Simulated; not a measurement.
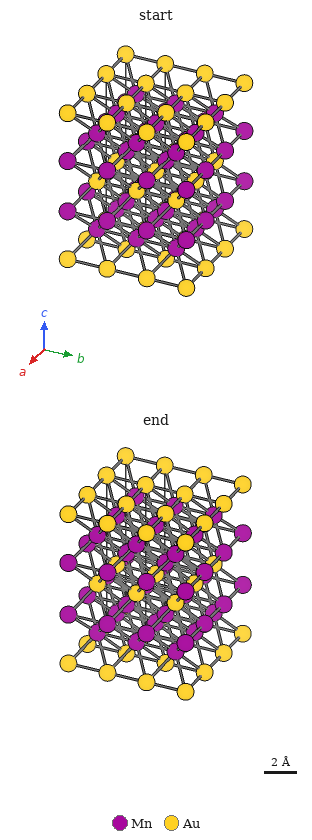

The structure of a crystal of Mn2Au (a generated structure, set up in I4/mmm) before (top) and after (bottom) a relaxation, at one scale.

A ball-and-stick model of the conventional cell (2 times the calculation's cell), repeated 3 × 3 × 1 with one cell outlined, seen from a free direction. Lengths and directions refer to the drawn axes.

Case: Zr → Mn on all its sites, cell and atoms relaxed.

The calculation used DFT PBEsol, scalar-relativistic, plane waves, PAW. Settings: plane-wave cutoff 420 eV; k-point mesh 20 × 20 × 20; occupations gaussian; smearing width 0.1 eV; collinear spin; cell and atoms relaxed; force threshold 0.01 eV/Å; at most 60 steps.

Summarise the run.

The largest moves relative to the cell, 0.010 Å, are those of Mn atoms. Au stays in place. The drawn cell changes as follows: a = b 2.837 → 2.799 Å (−1.3 %), c 10.825 → 11.068 Å (+2.2 %); the volume changes by −0.4 %. Near-neighbour distances that change, for instance: Mn–Mn 2.837 → 2.799 Å, Au–Au 2.837 → 2.799 Å, Au–Mn 2.739 → 2.755 Å, Mn–Mn 2.620 → 2.611 Å. The space group stays I4/mmm (No. 139). The energy falls by 1.3 meV per atom in 5 accepted moves (6 points after the start). The largest force component goes from 0.074 to 0.0002 eV/Å. The pressure goes from −0.27 to 0.00 GPa. The SCF was repeated once at an unchanged geometry on a basis and grid sized afresh for the cell, which shifted the energy by less than 0.05 meV per atom at most. The run may lie on a higher electronic state than the lowest, so the end point isn't shown to be the ground-state structure. Cost: 9.3 min on 1 thread of Intel(R) Xeon(R) Platinum 8488C (Sapphire Rapids), with other jobs on the host, peak memory 1.5 GiB.
